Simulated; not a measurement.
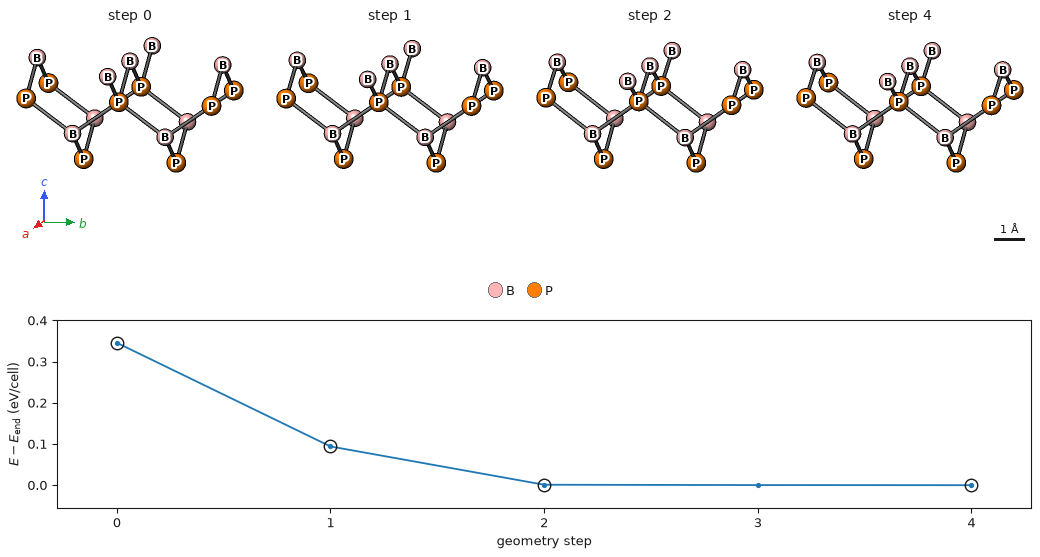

Frames of a relaxation of a slab of composition B5P4 (cut from the F-43m phase), marked on the history of the run. Style: ball-and-stick. Shown: the atoms within 4.2 Å of the atom that moves most (axes of the 2 × 3 repeat of the cell, outlined in the plane, without the vacuum), slightly off an axis.

Case: (1 0 0) slab, atoms relaxed. The slab is the (1 0 0) face of BP.

Level of theory: DFT PBEsol, scalar-relativistic, plane waves, PAW. (plane-wave cutoff 420 eV; k-point mesh 8 × 8 × 1; occupations gaussian; smearing width 0.05 eV; no spin polarisation; dipole correction; atoms relaxed in a fixed cell; force threshold 0.02 eV/Å; at most 60 steps)

Question: What happens along the run?

Answer: The energy falls by 0.346 eV per cell of the calculation in 4 geometry steps. Largest force component: 1.8 eV/Å at the start, 0.0025 eV/Å at the end. The largest moves relative to the layer's centre, 0.17 Å, are those of B atoms. By element the largest moves are B 0.17 Å, P 0.02 Å. The cell stays as it was. Among the contacts that change: B–P 1.957 → 1.856 Å, B–P 1.957 → 1.975 Å, B–P 1.957 → 1.948 Å. Among the angles between lasting bonds that change: P–B–P 109.5° → 118.9°, B–P–B 109.5° → 118.9°, B–P–B 109.5° → 107.4°. The run took 87 s on 1 thread of Arm Neoverse V2, on a shared host, peak memory 0.46 GiB. From step 0 to 1: B atoms move most (0.09 Å), energy −0.252 eV per cell of the calculation. From step 1 to 2: B atoms move most (0.07 Å), energy −93.0 meV per cell of the calculation. From step 2 to 4: energy −1.1 meV per cell of the calculation.

```json
{"step": "0", "E − E(0), meV/atom": "0.00", "largest force component, eV/Å": "1.7937"}
{"step": "1", "E − E(0), meV/atom": "-27.97", "largest force component, eV/Å": "1.0898"}
{"step": "2", "E − E(0), meV/atom": "-38.30", "largest force component, eV/Å": "0.1196"}
{"step": "3", "E − E(0), meV/atom": "-38.40", "largest force component, eV/Å": "0.0742"}
{"step": "4", "E − E(0), meV/atom": "-38.43", "largest force component, eV/Å": "0.0025"}
```
